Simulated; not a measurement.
System: MgH₂O₂, space group P-3m1 (No. 164).

Structure:
```
CELL_PARAMETERS angstrom
2.97866 0.00000 0.00000
-1.48933 2.57960 0.00000
0.00000 0.00000 4.17250
ATOMIC_POSITIONS crystal
Mg 0.00000 0.00000 0.00000
H 0.33333 0.66667 0.48024
H 0.66667 0.33333 0.51976
O 0.33333 0.66667 0.24622
O 0.66667 0.33333 0.75378
```

Calculation: harmonic phonon frequencies at the zone centre with atoms at rest in the given cell, without the long-range term of polar modes, the three translations left out, imaginary frequencies are negative; plane waves with PAW datasets, Γ-centred k mesh. Level: LDA, no spin polarisation.

- wave cutoff: 420 eV
- k mesh: 9×9×6
- occupations: fixed
- pressure: 15 GPa
- phonon method: linear response

What does the calculation give for the zone-centre optical phonon frequencies (the three acoustic modes are left out)?

No frequency is imaginary, so the structure is stable to these displacements (zone-boundary modes weren't tested here). The highest mode lies at 3635.4 cm⁻¹ (without the field of polar modes). The optical modes lie at 223.8 (×2), 360.9 (×2), 464.4 (×2), 535.6, 560.3, 1036.2 (×2), 3520.1, 3635.4 cm⁻¹.

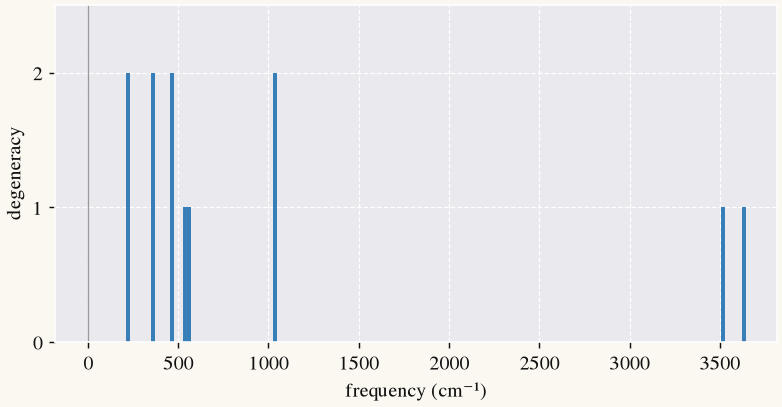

Keep in mind: odd k mesh can miss points on the zone edge.

Time and hardware: the LDA phonon run behind this needed 1.7 min on one thread of Arm Neoverse N1. The command was `dft run input.yaml --threads 1 --pin off --max-ram 1228MiB --backend cpu --events-out ev --progress --plain --runs-dir out`. The host was shared, so the time is rough. The program was a development build.
